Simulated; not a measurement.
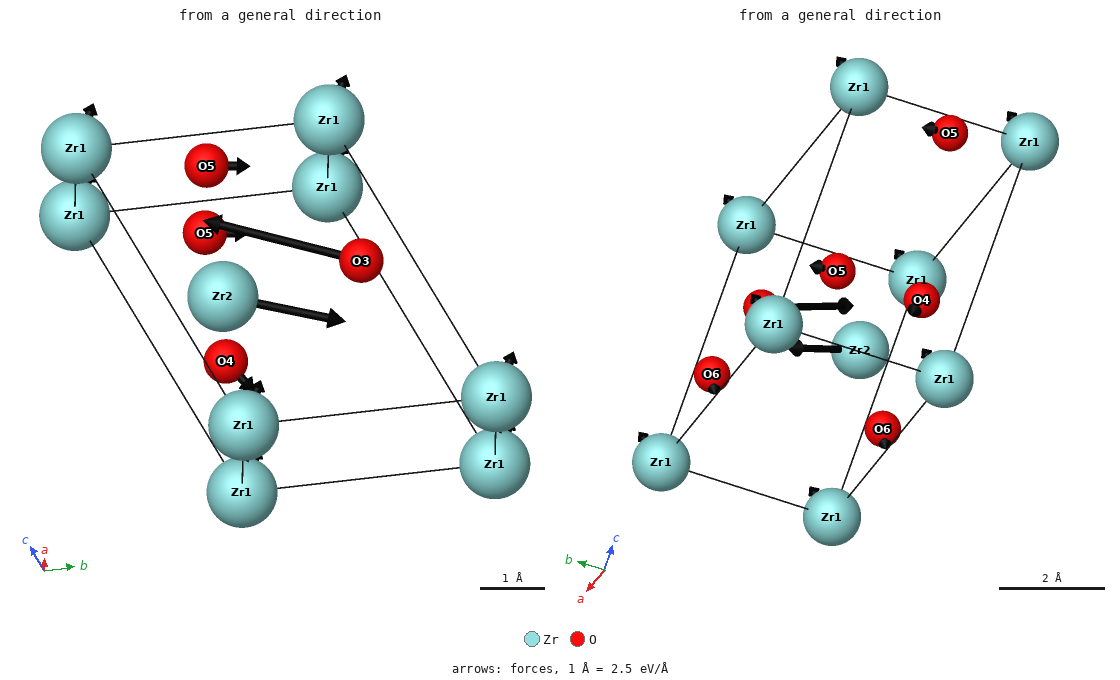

The crystal in a spheres-only representation, seen from two general directions. The wireframe shows the cell (the run's own, in a reduced setting). The arrows are the computed forces on the atoms.

System: ZrO2. Calculation details: unnamed code, DFT r2SCAN, scalar-relativistic, plane waves, PAW; an energy cutoff of 500 eV, k-points about 0.28 Å⁻¹ apart, Gaussian smearing of 0.05 eV, no spin polarisation.

**Is the structure at rest?**

No. The atoms still feel forces of up to about 5.7 eV/Å, far above a usual threshold of 0.01 to 0.03 eV/Å.

**Which atom is furthest from force balance?**

O3, about 5.7 eV/Å.

The model was built from a structure listed in the Materials Project. The cell was then strained or its atoms displaced on purpose. The program was used for an electronic-structure calculation on it.

The r2SCAN single point behind this (6 atoms in its input) took 16 s (wall time) on 2 threads of Intel Xeon 6975P-C (Granite Rapids), with a peak memory of 0.75 GiB. The host was shared, so the time is rough. The program was a development build.
